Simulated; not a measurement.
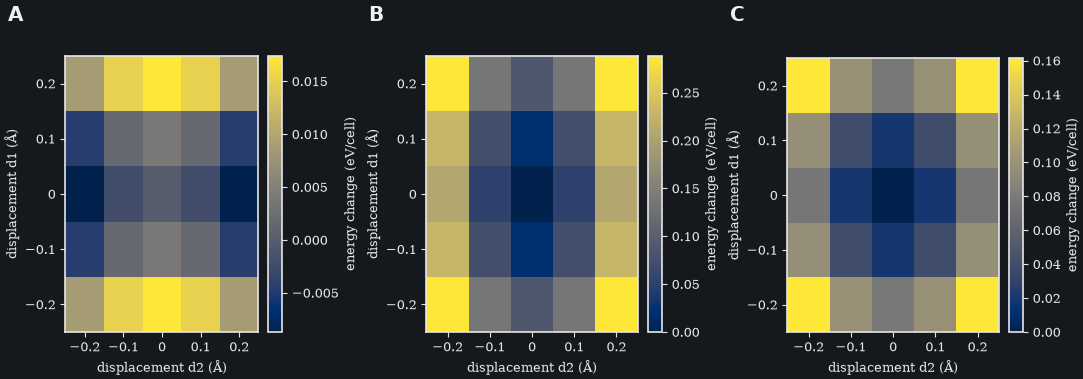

Each panel shows the map of the energy change over displacement d2 and displacement d1 for one of these solids: TlF, Fmmm (No. 69), 21.6 Å³/atom, moved atom 2, direction 1 [0.70711, 0.70711, 0.0], direction 2 [0.0, 0.0, 1.0]; YRh, Pm-3m (No. 221), 19.8 Å³/atom, moved atom 1, direction 1 [0.70711, 0.70711, 0.0], direction 2 [0.0, 0.0, 1.0]; ZrH, P4_2/mmc (No. 131), 13.0 Å³/atom, moved atom 1, direction 1 [1.0, 0.0, 0.0], direction 2 [0.0, 1.0, 0.0].

Method: one atom of a crystal moved over a plane, all else fixed, by plane-wave density functional theory with PAW datasets, free energies less that of the undisturbed cell, pressure positive in compression. Level: r2SCAN, no spin polarisation.

Which panel belongs to which solid?

A is TlF (energy change from −0.0087 eV/cell to 0.0174 eV/cell); B is ZrH (energy change from 0.0000 eV/cell to 0.2884 eV/cell); C is YRh (energy change from 0.0000 eV/cell to 0.1614 eV/cell).

For TlF, limits of the calculation: reference crystal is not relaxed.

For YRh, limits of the calculation: reference crystal is not relaxed.

For ZrH, limits of the calculation: reference crystal is not relaxed.

Time and hardware: 27 of the runs behind this (r2SCAN single point; inputs of 2 to 4 atoms) needed 9.7 s to 3.4 min of wall time each (median 54 s), on one thread of Arm Neoverse V1 or Arm Neoverse V2. Launch command: `dft run input.yaml --threads 1 --pin off --max-ram 2560MiB --backend cpu --events-out ev --progress --plain --runs-dir out`. The hosts were shared, and the program was a development build.
